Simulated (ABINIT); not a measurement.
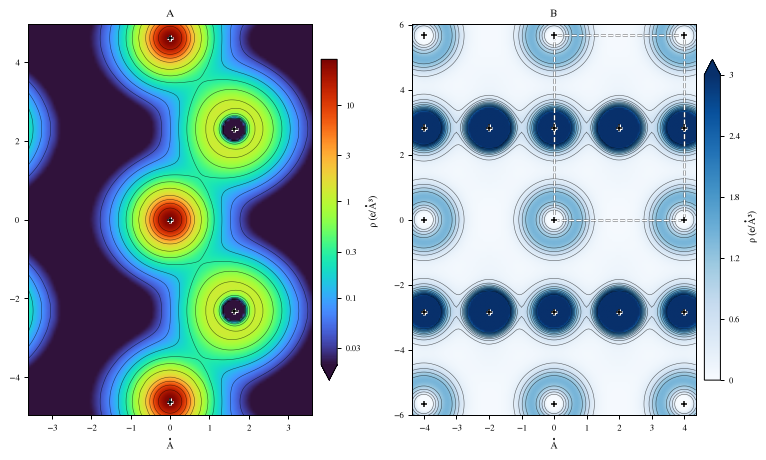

The valence charge density (pseudo) of 2 systems, each on a plane through atoms (crosses mark nuclei in the plane).

Level of theory: ABINIT 10.8.3, Kohn-Sham DFT of a periodic cell, TB-mBJ, JTH PAW LDA v2.0.

System 1: BaTiO$_{3}$, the (11̄0) plane of the conventional cell. Space group Pm-3m.

```
Ba Ti O
1.0
     4.00600    0.00000    0.00000
     0.00000    4.00600    0.00000
     0.00000    0.00000    4.00600
Ba Ti O
1 1 3
Direct
  0.50000 0.50000 0.50000
  0.00000 0.00000 0.00000
  0.00000 0.00000 0.50000
  0.00000 0.50000 0.00000
  0.50000 0.00000 0.00000
```

System 2: SnS, the (101) plane of the conventional cell. Space group F-43m; a structure from a database of computed crystals, not necessarily the ambient phase.

Question: Match each panel to its system.

Answer: Panel A is system 2, SnS: the plane holds Sn and S. Sn–S (2.83 Å): ρ is about 0.29 e/Å³ halfway. Panel B is system 1, BaTiO$_{3}$: the plane holds Ba, Ti and O. Ti–O (2.00 Å): ρ at the midpoint is about 0.64 e/Å³.

Run times: of two timed runs behind this (TB-mBJ band structure; inputs of 2 to 5 atoms), the shorter took 7.3 min of wall time and the longer 14 min, on one thread of Intel Xeon 6975P-C (Granite Rapids) or Intel Xeon Platinum 8488C (Sapphire Rapids). Launch command: `abinit run.abi > log 2>&1`. The hosts were shared with other jobs.
